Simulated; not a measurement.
# GeAs: from a guess to a relaxed structure, part 2 of 2

Aim: relax a trial structure of GeAs and see where it ends.

DFT PBE, scalar-relativistic, plane waves, PAW. The steps go on from the part before.

## Step 4: Relaxation on the finer mesh

The end of the coarse run is made exact in the group found at a tolerance of 0.06 Å and reduced to its primitive cell.

The input, input.yaml:

```yaml
crystal:
  lattice:
    - [-1.8634613424, 1.8634613424, 3.0199253101]
    - [1.8634613424, -1.8634613424, 3.0199253101]
    - [1.8634613424, 1.8634613424, -3.0199253101]
  atoms:
    - { symbol: Ge, position: [0.997437907, 0.997437907, 0.0] }
    - { symbol: As, position: [0.416562093, 0.416562093, 0.0] }
basis:
  ecutwfc: 420
kpoints:
  mp_grid: { grid: [20, 20, 20] }
hamiltonian:
  xc: pbe
scf:
  occupations: { method: gaussian, width: 0.1 }
output:
  forces: true
  stress: true
  eigenvalues: true
  write_density: true
  write_potential: true
  elf: true
  volumetric_format: npy
relax:
  adjacent_minimum: "off"
  f_tol: 0.01
  max_steps: 80
  cell: { stress_tol: 0.05 }
```

Run with:

```sh
$ dft run input.yaml --threads 1 --pin off --max-ram 2560MiB --backend cpu --events-out ev --progress --plain --runs-dir out
```

What it wrote, cut to the lines that bear on the results:

```text
Warning: RAYON_NUM_THREADS=1 ignored (pool sized by the plan → 1); use --threads N
[...]
Pseudopotentials: kind: paw
Pseudopotential: Ge, paw, valence charge 14, recommended cutoff 420 eV (normal), Ge.paw
Pseudopotential: As, paw, valence charge 15, recommended cutoff 420 eV (normal), As.paw
Functional definition: PBE
[...]
Crystal: 2 atoms, lattice volume = 41.947 Å³
Basis set: ecut = 420 eV, 815 PW (Γ), exchange–correlation on 54×54×54 points (8 copies of the dense FFT grid, shifted against one another)
Bands: 19, of which v1, the nominal top of the filled ones, is band 15 counted from 1 (14 counted from 0)
Symmetry: 8 space group operations
Space group: I4mm (ITA 107), of the structure as read, at distance tolerance 3.5e-5 Å
k-points: 641 of 8000 (time reversal used)
[...]
       -0.000000      -0.002499      -0.000000
        0.000000      -0.000000      -0.010230
  P = ⅓ Tr σ = -0.0051 GPa (-0.051 kbar)
--- Band table (eV; the first three rows and the last of 641) ---
  k-point 0: bands = ["-25.6675", "-25.6648", "-25.6431", "-25.6431", "-25.6430", "-14.6951", "-14.6941", "-14.6907", "-14.6797", "-14.6797", "-3.7287", "7.1122", "8.9011", "8.9011", "9.3328", "13.2299", "14.5690", "14.5690", "15.8900"]
[...]
--- Relaxed structure (3 steps of the walk, 3 accepted, 1 SCFs on fresh bases) ---
  F+E_penalty+E_count = -9151.01773098 eV   max|allowed force component| = 6.234e-4 eV/Å   (the final SCF, on the basis selected at the relaxed cell)
  cell:  # Å, volume = 42.0783 Å³
    - [-1.8662676621870657, 1.8662676621870657, 3.0203027536728024]
    - [1.8662676621870657, -1.8662676621870657, 3.0203027536728024]
    - [1.8662676621870657, 1.8662676621870657, -3.0203027536728024]
  atoms:
    - { symbol: Ge, position: [0.9977582730353676, 0.9977582730353676, 3.425363431764754e-19] }
    - { symbol: As, position: [0.41624172696463246, 0.41624172696463246, -5.518895679134147e-23] }
```

Wall time 8.4 min (1 thread of Intel Xeon at 2.50GHz (Skylake/Cascade Lake), shared host); peak memory 0.84 GiB.

Step by step:

```csv
step,energy from step 1 (eV/cell),largest force component (eV/Å),pressure (GPa),volume (Å³)
1,0.0000,0.0304,0.19,41.95
2,-0.0002,0.0005,-0.06,42.11
3,-0.0002,0.0006,-0.01,42.08
4,-0.0002,0.0006,-0.01,42.08
```

Step 1 is the start. Step 4 repeats the geometry before it on a plane-wave basis chosen anew for that cell, so its energy need not be comparable with the rows above.

Lengths and angles in the start's conventional setting:

|  | before | after | change |
| --- | --- | --- | --- |
| a (Å) | 3.727 | 3.733 | +0.2 % |
| b (Å) | 3.727 | 3.733 | +0.2 % |
| c (Å) | 6.040 | 6.041 | 0.0 % |
| volume (Å³/atom) | 20.97 | 21.04 | +0.3 % |
| shortest distance (Å) | 2.531 | 2.528 | -0.1 % |
| space group (0.01 Å) | I4mm | I4mm | same |

The run keeps the 8 symmetry operations of the start, so it could not have lowered the symmetry.

Axes a, b and c in the maps are those of this run's conventional cell (a, b, c = 3.733, 3.733, 6.041 Å).

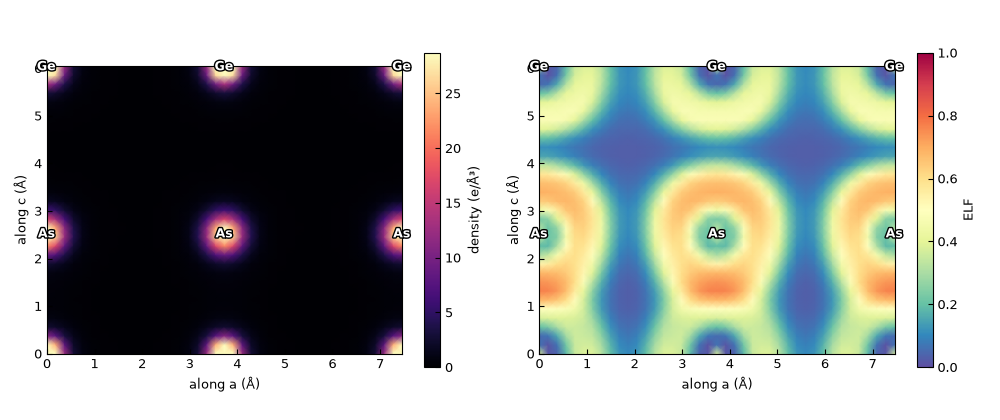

Density (left) and ELF (right) in a lattice plane of the grid's cell (edges 3.73 and 6.04 Å, at 0.000 of the third edge), which holds Ge and As. Only atoms in the plane are labelled; the density scale stops at 28.71 e/Å³. Both are smooth fields of the valence electrons: close to the nuclei they are not physical.

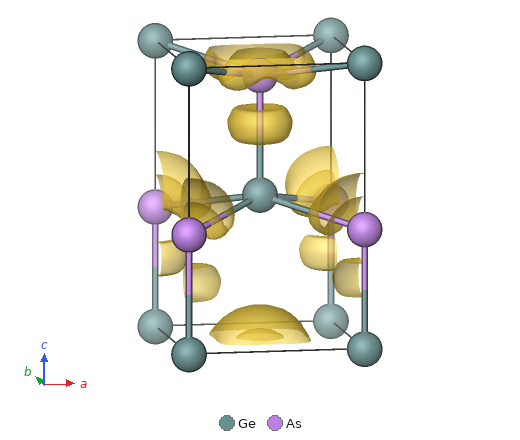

Surface of ELF = 0.63, drawn in one cell.

The highest ELF values outside the cores: 0.77 on the As–Ge line, 1.2 Å from As; 0.69 beside As, off the lines to its neighbours, 0.9 Å from As; 0.48 beside Ge, off the lines to its neighbours, 1.2 Å from Ge.

## Step 5: Variant: occupations.method methfessel_paxton, occupations.width 0.01, preconditioner kerker

The input, input.yaml:

```yaml
crystal:
  lattice:
    - [-1.8662676622, 1.8662676622, 3.0203027537]
    - [1.8662676622, -1.8662676622, 3.0203027537]
    - [1.8662676622, 1.8662676622, -3.0203027537]
  atoms:
    - { symbol: Ge, position: [0.997758273, 0.997758273, 0.0] }
    - { symbol: As, position: [0.416241727, 0.416241727, 0.0] }
basis:
  ecutwfc: 420
kpoints:
  mp_grid: { grid: [20, 20, 20] }
hamiltonian:
  xc: pbe
scf:
  occupations: { method: methfessel_paxton, width: 0.01 }
  mixing: { preconditioner: kerker }
output:
  forces: true
  eigenvalues: true
  stress: true
```

Run with:

```sh
$ dft run input.yaml --threads 1 --pin off --max-ram 2560MiB --backend cpu --events-out ev --progress --plain --runs-dir out
```

What it wrote, cut to the lines that bear on the results:

```text
Warning: RAYON_NUM_THREADS=1 ignored (pool sized by the plan → 1); use --threads N
[...]
[... 4 set-up lines as earlier in the session ...]
[...]
Crystal: 2 atoms, lattice volume = 42.078 Å³
Basis set: ecut = 420 eV, 815 PW (Γ), exchange–correlation on 54×54×54 points (8 copies of the dense FFT grid, shifted against one another)
Bands: 19, of which v1, the nominal top of the filled ones, is band 15 counted from 1 (14 counted from 0)
[... 2 set-up lines as earlier in the session ...]
k-points: 641 of 8000 (time reversal used)
[...]
SCF converged after 7 iterations
Stability not checked: this state was not tested for a lower state beside it, because cold or Methfessel-Paxton smearing, or corrected tetrahedra, fill the levels in a way that the test cannot read (fill_not_monotonic; see scf.lower_state_search)
Free energy (F): -9151.016041 eV
[...]
E sigma→0 (E₀):  -9151.016040 eV
Entropy (-TS):   -0.000004 eV (-0.002 meV/atom)
Fermi energy:    9.981770 eV
[...]
--- Forces (eV/Å), atoms counted from 1 ---
  atom   1  Ge    -0.00000000    -0.00000000     0.00044882
  atom   2  As     0.00000000     0.00000000    -0.00045066
[...]
--- Stress (GPa, compression-positive) ---
       -0.032958       0.000000      -0.000000
        0.000000      -0.032958       0.000000
       -0.000000       0.000000      -0.003484
  P = ⅓ Tr σ = -0.0231 GPa (-0.231 kbar)
--- Band table (eV; the first three rows and the last of 641) ---
  k-point 0: bands = ["-25.6673", "-25.6645", "-25.6428", "-25.6428", "-25.6426", "-14.6964", "-14.6954", "-14.6918", "-14.6809", "-14.6809", "-3.7286", "7.1122", "8.9011", "8.9011", "9.3329", "13.2298", "14.5688", "14.5688", "15.8899"]
[...]
```

It took 1.8 min on 1 thread of Intel Xeon at 2.50GHz (Skylake/Cascade Lake), shared host; peak memory 0.78 GiB.

```csv
run,ending,energy change,pressure (GPa),gap (eV),force (eV/Å),cycles,time
step 4,converged,0,0.0,0.00,0.00,-,8.4 min
variant,converged,0.0 meV/atom (σ→0),0.0,0.00,0.00,7,1.8 min
```

Changing the smearing and mixing leaves the energy as it was (0.0 meV/atom).

## Step 6: Results

This closing draws on all 2 parts. Changes of volume or cell count from the first structure of part 1.

| quantity | value |
| --- | --- |
| symmetry at the end (tolerance 0.05 Å) | space group I4mm (No. 107) |
| conventional cell | a = 3.733 Å, b = 3.733 Å, c = 6.041 Å, α = 90.00°, β = 90.00°, γ = 90.00° |
| volume | 21.04 Å³/atom |
| energy over the elements | +0.05 eV/atom |
| gap on the mesh | none (metal) |

The space group I4mm (No. 107) is kept, and the volume per atom grows by 4.6 % from the first guess. With a positive formation energy it can't be a ground state. No finished test with a distortion of lower symmetry is shown, so the end may be a saddle point.
